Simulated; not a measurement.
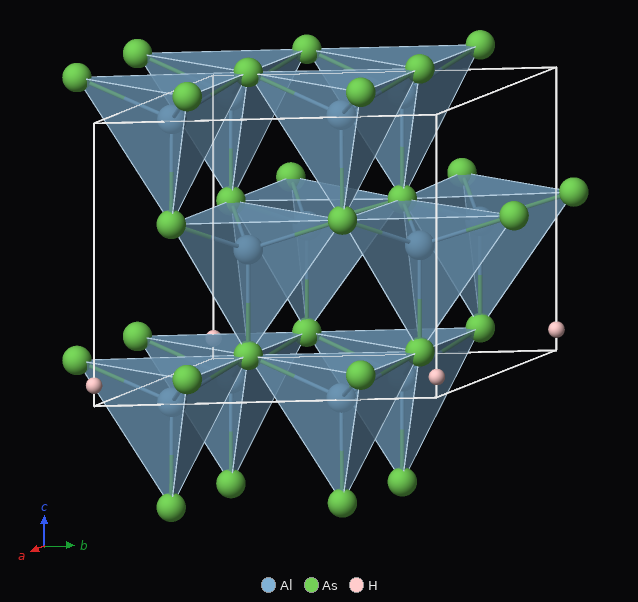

A polyhedral picture of a crystal structure, seen slightly off an axis. Thin lines show the conventional unit cell, with boundary atoms drawn in all their periodic places. A few atoms beyond the faces are included. Cell: a = 8.083 Å, b = 8.083 Å, c = 6.641 Å, α = 90.00°, β = 90.00°, γ = 120.00°.

Characterise what is shown.

- The stoichiometry is Al$_{8}$As$_{8}$H.
- It belongs to space group P3m1 (No. 156) and has a primitive hexagonal lattice.
- With Z = 1, the cell contains 8 Al, 8 As, 1 H.
- The polyhedra are AlAs4 tetrahedra; they share corners.
- Each Al atom is coordinated by four As in a tetrahedral arrangement at about 2.5 Å. Each As atom has four Al in a tetrahedral arrangement at about 2.5 Å around it.
- The bonds build a three-dimensional framework; H atoms get no bond from the drawing's distance rule.

It goes back to a structure listed in the Materials Project, repeated into a supercell with a point defect put in. The atoms were relaxed in a fixed cell with the program, DFT PBE, scalar-relativistic, plane waves, PAW.

Time and hardware: the PBE relaxation behind this (17 atoms in its input) needed 89 s on 4 threads of Intel Xeon at 2.5 GHz (Skylake/Cascade Lake), with a peak memory of 1.1 GiB. The host was shared, and the program was a development build.
